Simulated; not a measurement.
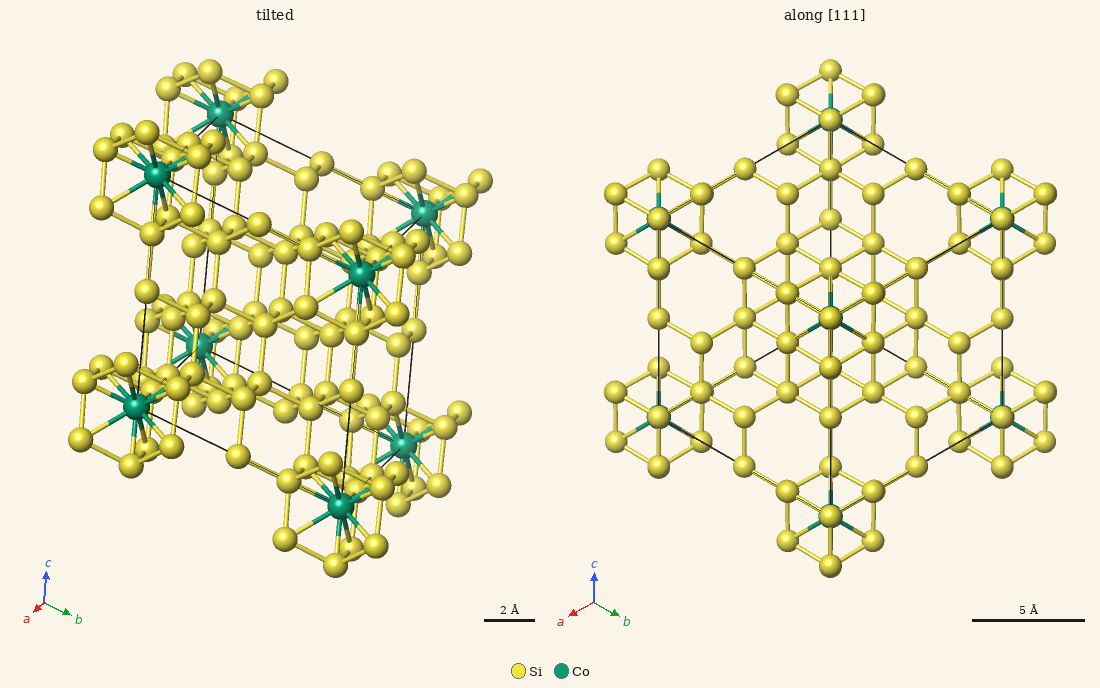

We look at a ball-and-stick model of the crystal slightly off an axis and along [111]. The parallelepiped is the simulation cell. A few atoms beyond the faces are included.

Describe this structure.

Formula: CoSi$_{32}$. In the cell are 1 Co, 32 Si, which makes 1 formula unit. Each Co atom is coordinated by ten Si at about 2.4 to 2.7 Å. The bonds build a three-dimensional framework.

The initial geometry was a structure listed in the Materials Project, repeated into a supercell with a point defect put in. Later steps of the study changed the cell or its atoms. The atoms were relaxed in a fixed cell with the program, DFT PBEsol, scalar-relativistic, plane waves, PAW.

Run time: the PBEsol relaxation behind this took 63 s of wall time on 8 threads of Intel Xeon Platinum 8259CL (Skylake/Cascade Lake). Shared host; development build.
